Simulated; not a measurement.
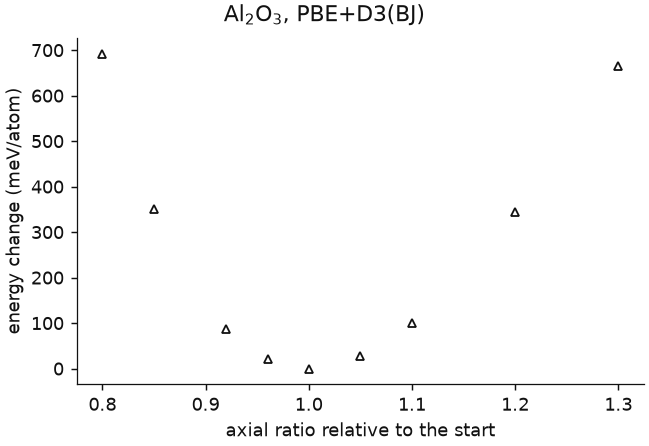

Computed with an electronic-structure code: deformation of a crystal at fixed volume, lengths along the axis scaled against those across it, fractional coordinates fixed, by plane-wave density functional theory with PAW datasets, free energies less that of the undisturbed cell; scalar-relativistic. Level: PBE with D3(BJ), no spin polarisation.

```
       setting                              value
   wave cutoff                             420 eV
        k mesh                            12×12×4
   occupations                           Gaussian
smearing width                            0.05 eV
       k shift             (0, 0, 0) (mesh steps)
         start                            relaxed
          path                              axial
axis direction  (0, 0, 1) (Cartesian unit vector)
```

The given structure:
```yaml
crystal:
  lattice:
    - [2.99632, 0.00000, 0.00000]
    - [-1.49816, 2.59489, 0.00000]
    - [0.00000, 0.00000, 7.44895]
  atoms:
    - { symbol: Al, position: [0.00000, 0.00000, 0.27529] }
    - { symbol: Al, position: [0.00000, 0.00000, 0.72471] }
    - { symbol: O, position: [0.33333, 0.66667, 0.19534] }
    - { symbol: O, position: [0.66667, 0.33333, 0.80466] }
    - { symbol: O, position: [0.00000, 0.00000, 0.50000] }
```

Figure. Energy change against relative axial ratio for Al₂O₃, space group P-3m1 (No. 164).

The energy change is 693 meV/atom at relative axial ratio 0.80 and 665 meV/atom at 1.30; the lowest computed point is at relative axial ratio 1.00 (0 meV/atom), in a single well.

Caveats: gap closes along the scan on a mesh chosen for the insulator; the atomic fractions, and in a volume scan the shape, are frozen while scaling, which makes layered, chain and framework solids too stiff.

Run times: 9 of the runs behind this (PBE+D3(BJ) single point; inputs of 5 atoms) took 3 to 4.4 s of wall time each (median 3.5 s), on one thread of Arm Neoverse V2. Launch command: `dft run input.yaml --threads 1 --pin off --max-ram 2560MiB --backend cpu --events-out ev --progress --plain --runs-dir out`. The hosts were shared, so the times are rough. The program was a development build.
